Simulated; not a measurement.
# W$_{5}$Se$_{9}$ (cell charge +1, with a compensating background) (cell with a defect): what the fields show

```cif
data_structure
_symmetry_space_group_name_H-M 'P 1'
_symmetry_Int_Tables_number 1
_cell_length_a 8.6755
_cell_length_b 8.6755
_cell_length_c 12.7928
_cell_angle_alpha 90.000
_cell_angle_beta 90.000
_cell_angle_gamma 120.000
_cell_volume 833.85
loop_
_atom_site_label
_atom_site_type_symbol
_atom_site_fract_x
_atom_site_fract_y
_atom_site_fract_z
_atom_site_occupancy
W1 W 0.32324 0.65818 0.74772 1
W2 W 0.76190 0.80952 0.74662 1
W3 W 0.48060 0.38117 0.74766 1
W4 W 0.19026 0.95657 0.74766 1
W5 W 0.91325 0.52220 0.74772 1
W6 W 0.61486 0.09083 0.74766 1
W7 W 0.04923 0.24819 0.74772 1
W8 W 0.09524 0.47619 0.25091 1
W9 W 0.52376 0.61838 0.25322 1
W10 W 0.23866 0.19131 0.25313 1
W11 W 0.95305 0.76252 0.25322 1
W12 W 0.66694 0.33277 0.25313 1
W13 W 0.38012 0.90449 0.25313 1
W14 W 0.80890 0.04767 0.25322 1
W15 W 0.09524 0.47619 0.60450 1
Se1 Se 0.52010 0.61575 0.61533 1
Se2 Se 0.24121 0.19884 0.61548 1
Se3 Se 0.95568 0.76150 0.61533 1
Se4 Se 0.67191 0.33021 0.61548 1
Se5 Se 0.37259 0.89952 0.61548 1
Se6 Se 0.80993 0.05133 0.61533 1
Se7 Se 0.33465 0.66739 0.12082 1
Se8 Se 0.76190 0.80952 0.12146 1
Se9 Se 0.47675 0.38086 0.12111 1
Se10 Se 0.19056 0.95303 0.12111 1
Se11 Se 0.90403 0.52439 0.12082 1
Se12 Se 0.61840 0.09468 0.12111 1
Se13 Se 0.04703 0.23678 0.12082 1
Se14 Se 0.09524 0.47619 0.88681 1
Se15 Se 0.52551 0.61822 0.87865 1
Se16 Se 0.24104 0.19468 0.87941 1
Se17 Se 0.95321 0.76443 0.87865 1
Se18 Se 0.66793 0.33039 0.87941 1
Se19 Se 0.37675 0.90350 0.87941 1
Se20 Se 0.80700 0.04592 0.87865 1
Se21 Se 0.33065 0.66431 0.38459 1
Se22 Se 0.76190 0.80952 0.38453 1
Se23 Se 0.47687 0.38075 0.38459 1
Se24 Se 0.19068 0.95326 0.38459 1
Se25 Se 0.90712 0.52348 0.38459 1
Se26 Se 0.61817 0.09456 0.38459 1
Se27 Se 0.04795 0.24078 0.38459 1
```

Spin-polarised.

These are results of DFT PBE+D3(BJ), scalar-relativistic, plane waves, PAW, not measurements.

Core electrons are frozen (PAW), and the valence fields are smoothed inside the atomic spheres.

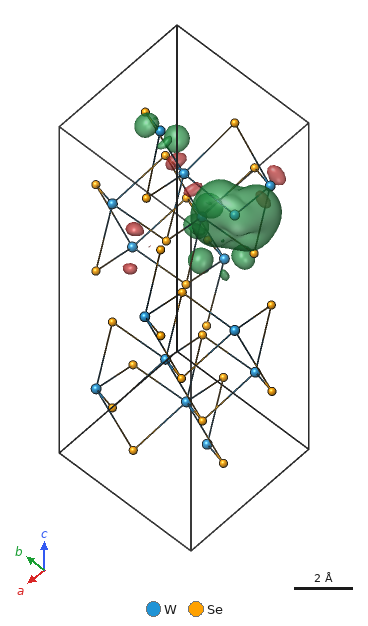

Figure 1. Isosurfaces of the magnetisation density (up minus down) at +0.015 (green) and −0.015 e/Å³ (red), seen at an oblique angle. Sticks mark near contacts.

Describe the spin distribution.

The largest spin moments sit on W: +0.5 μB in one cell of 42 atoms, with smaller moments on other sites: W (up to +0.05 μB): with much of the spin spread outside that site. The cell of the calculation (42 atoms) carries 1.0 μB of net spin moment.

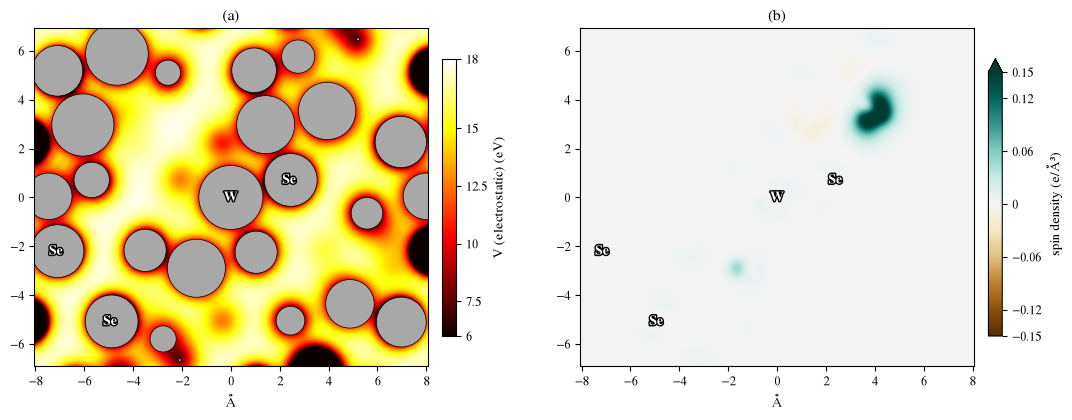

Figure 2. (a) electrostatic potential energy of an electron; (b) magnetisation density (up minus down) on the (111) plane of the calculation cell. Grey discs cover the atomic cores in the potential map.

Interpret the plot.

Atoms in the plane: W and Se.
Atoms just off the plane (W, 0.3 Å away and Se, 0.3 Å away) can leave unmarked features too.

Outside the cores the potential energy rises away from the atoms and is highest about 2.3 Å from the nearest atoms; its zero is arbitrary.

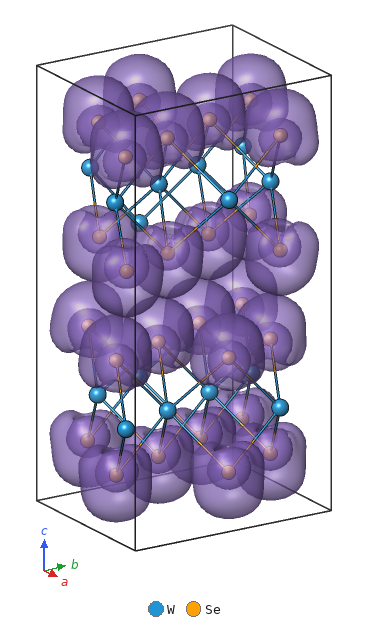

Figure 3. Isosurface of the ELF at 0.7 (purple), seen slightly off an axis. Core shells and regions of very low density are left out. Sticks mark near contacts.

Describe the localisation domains.

At this value the surface marks out 27 regions wrapped around Se (the valence shell of each), counted in one cell of 42 atoms. Regions shared between cells count once. Along the contacts the grid gives the following. W–Se (2.53 Å): the ELF is about 0.55 at the midpoint. W–W (2.58 Å): the ELF reaches about 0.55 near the midpoint.

Metal or insulator at this level of theory?

It is gapless in this calculation (a metal or semimetal).

Time and hardware: the PBE+D3(BJ) relaxation behind this (42 atoms in its input) took 8.6 min of wall time on 4 threads of Arm Neoverse V1, with a peak memory of 5.9 GiB. The command was `dft run input.yaml --threads 4 --pin off --max-ram 10240MiB --backend cpu --events-out ev --progress --plain --runs-dir out`. The host was shared with other jobs. The program was a development build.
